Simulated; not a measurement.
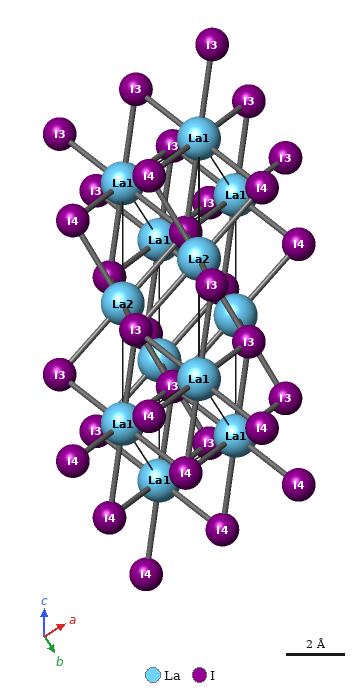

The starting point is crystalline LaI (built on the LaI-type type). A ball-and-stick model of the cell of the calculation, seen from a free direction.

The calculation used an electronic-structure code, DFT PBE, scalar-relativistic, plane waves, PAW. Settings: plane-wave cutoff 420 eV; k-point mesh 10 × 10 × 4; occupations gaussian; smearing width 0.05 eV; no spin polarisation.

The variant: The cell is strained by +1.5 % along [3 2 0], −1.5 % along [1 −3 0], none along the third axis (volume 0.0 %), the atoms keeping their fractional coordinates. No relaxation follows.

The input:
```yaml
crystal:
  lattice:
    - [3.9772860332, 0.0596592905, 0.0]
    - [-1.9369765555, 3.4146010976, 0.0]
    - [0.0, 0.0, 9.712799267]
  atoms:
    - { symbol: La, position: [0.0, 0.0, 0.0] }
    - { symbol: La, position: [0.0, 0.0, 0.5] }
    - { symbol: I, position: [0.3333333333, 0.6666666667, 0.25] }
    - { symbol: I, position: [0.6666666667, 0.3333333333, 0.75] }
basis:
  ecutwfc: 420
  ecutrho_ratio: 4
kpoints:
  mp_grid: { grid: [10, 10, 4] }
hamiltonian:
  xc: pbe
scf:
  occupations: { method: gaussian, width: 0.05 }
output:
  forces: true
  stress: true
  eigenvalues: true
```

Launched with:
```bash
dft run input.yaml --threads 2 --pin off --max-ram 2662MiB --backend cpu --events-out ev --progress --plain --runs-dir out
```

### What is the effect?

Energy change: +2.9 meV per atom. The pressure goes from 0.0 to 0.0 GPa. The principal stresses (compression positive) are 1.0 GPa along [1 −3 0], −0.9 GPa along [3 2 0], none along the third axis. The largest forces, 0.068 eV/Å, act on I3 and I4; on I3 it points along +a. Near-neighbour distances before and after: I–La 3.342 → 3.322 to 3.363 Å. The space group (tolerance 0.01 Å) goes from P6_3/mmc (No. 194) to P2_1/m (No. 11).

The changed structure in the same view:

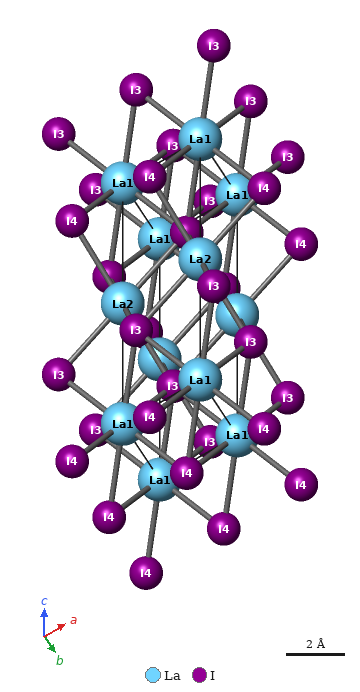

Wall time of the runs with 4 atoms in the input: PBE single point, 22 s; PBE cell relaxation, 30 s. They ran on 2 threads of Arm Neoverse V2. Each time covers all that its run computed. The hosts were shared, so the times are rough. The program was a development build.
